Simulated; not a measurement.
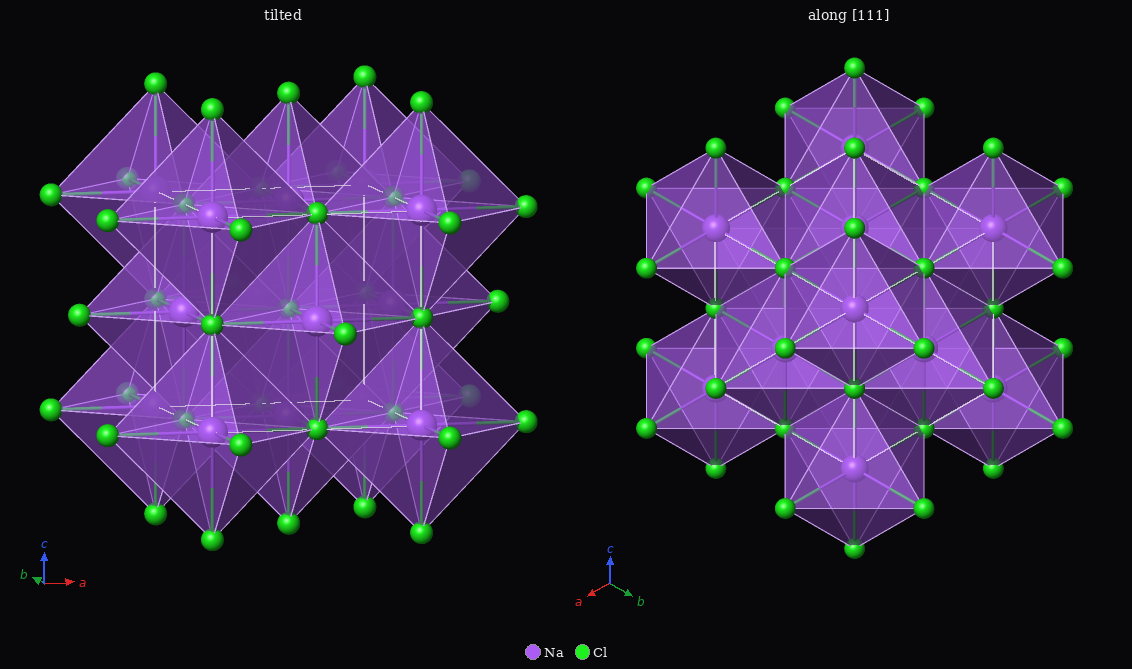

Shown here is a polyhedral view of the crystal, taken slightly off an axis and along [111]. One conventional unit cell is outlined, and atoms on its boundary appear in each equivalent place. Some atoms of the next cells are drawn as well. Cell: a = 5.887 Å, b = 5.887 Å, c = 5.887 Å, α = 90.00°, β = 90.00°, γ = 90.00°.

Characterise what is shown.

Formula: NaCl. The symmetry is that of Fm-3m (No. 225), on a face-centred cubic lattice. The prototype is rock salt (NaCl type). Atoms per cell: 8 (4 Na, 4 Cl). The polyhedra are NaCl6 octahedra; they share corners and edges. The neighbours of Na are six Cl in an octahedral arrangement at about 2.9 Å. Each Cl atom is coordinated by six Na in an octahedral arrangement at about 2.9 Å. The bonds build a three-dimensional framework.

It goes back to a measured structure from the Crystallography Open Database. The cell was then strained or its atoms displaced on purpose. A calculation with the program used it as input.

The PBE single point behind this (2 atoms in its input) took 2.4 s on one thread (processor not recorded). Command: `dft run input.yaml --threads 1 --pin off --max-ram 1331MiB --backend cpu --events-out ev --progress --plain --runs-dir out`. The program was a development build.
